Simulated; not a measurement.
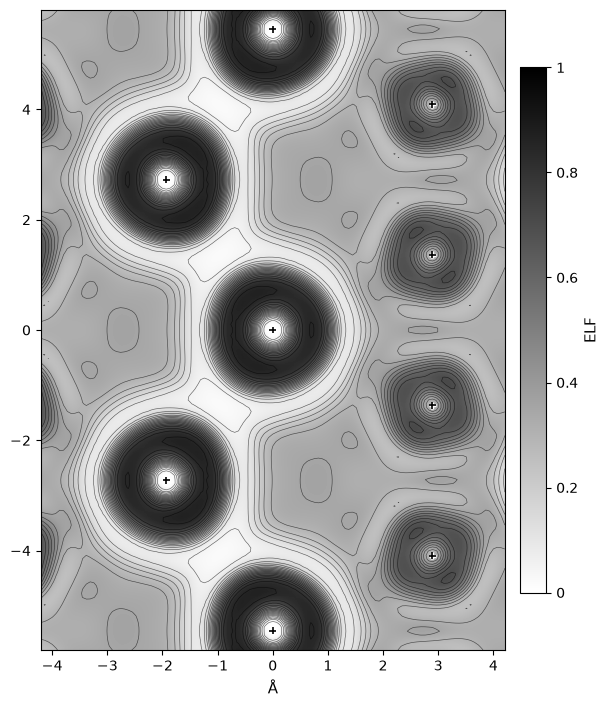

The ELF on a plane through atoms (crosses mark nuclei in the plane).

Method: DFT PBEsol, scalar-relativistic, plane waves, PAW.

Candidates:
A. Ge, a = 5.92 Å, b = 5.92 Å, c = 6.97 Å, α = 90.00°, β = 90.00°, γ = 90.00°. Space group P4₃2₁2.
B. SrIr2, a = 7.71 Å, b = 7.71 Å, c = 7.71 Å, α = 90.00°, β = 90.00°, γ = 90.00°. Space group Fd-3m; changed on purpose from its base cell (volume × 1.03); computed pressure about −5 GPa in this cell; computed without spin polarisation.
C. ZnSb, a = 6.15 Å, b = 7.67 Å, c = 8.06 Å, α = 90.00°, β = 90.00°, γ = 90.00°. Space group Pbca.

> Which system is this?

Candidate B: SrIr2 on the (110) plane of the conventional cell, which holds Sr and Ir. Ir–Ir (2.73 Å): the ELF is about 0.35 at the midpoint. Sr–Ir (3.20 Å): the ELF is about 0.15 at the midpoint; no localised pair shows between them.

Cost: 3 timed runs behind this (inputs of 6 to 16 atoms) needed 14 s to 2.8 min of wall time each, on 2 to 8 threads of Arm Neoverse V1 or Intel Xeon at 2.5 GHz (Skylake/Cascade Lake). The hosts were shared, so the times are rough. The program was a development build.
